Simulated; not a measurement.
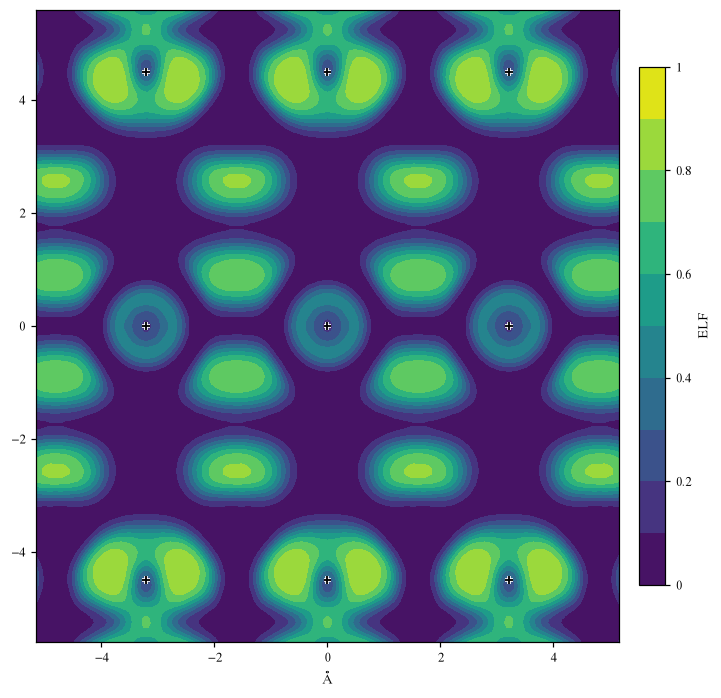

The electron localisation function on a plane through atoms (crosses mark nuclei in the plane).

The calculation used DFT r2SCAN, scalar-relativistic, plane waves, PAW.

Candidates:
A. ScAl, a = 4.77 Å, b = 4.77 Å, c = 5.84 Å, α = 90.00°, β = 90.00°, γ = 120.00°. Space group R3m; a structure from a database of computed crystals, not necessarily the ambient phase; changed on purpose from its base cell (all Sc atoms moved -0.100 Å, as atom 1 towards its neighbour atom 2 (Al) at 2.919 A); not relaxed (largest force 0.5 eV/Å).
B. PW, a = 5.74 Å, b = 3.27 Å, c = 6.21 Å, α = 90.00°, β = 90.00°, γ = 90.00°. Space group Pnma.
C. MgO2, a = 3.21 Å, b = 3.21 Å, c = 10.48 Å, α = 90.00°, β = 90.00°, γ = 120.00°. Space group R-3m; a structure from a database of computed crystals, not necessarily the ambient phase; computed pressure about −5 GPa in this cell.

**Which system is this?**

Candidate C: MgO2 on the (010) plane of the conventional cell, which holds Mg and O.

Timing: 3 timed runs behind this (r2SCAN single point; inputs of 2 to 8 atoms) needed 7.4 s to 5.9 min of wall time each, on 1 to 2 threads of Intel Xeon 6975P-C (Granite Rapids) or Intel Xeon at 2.5 GHz (Skylake/Cascade Lake). The hosts were shared with other jobs. The program was a development build.
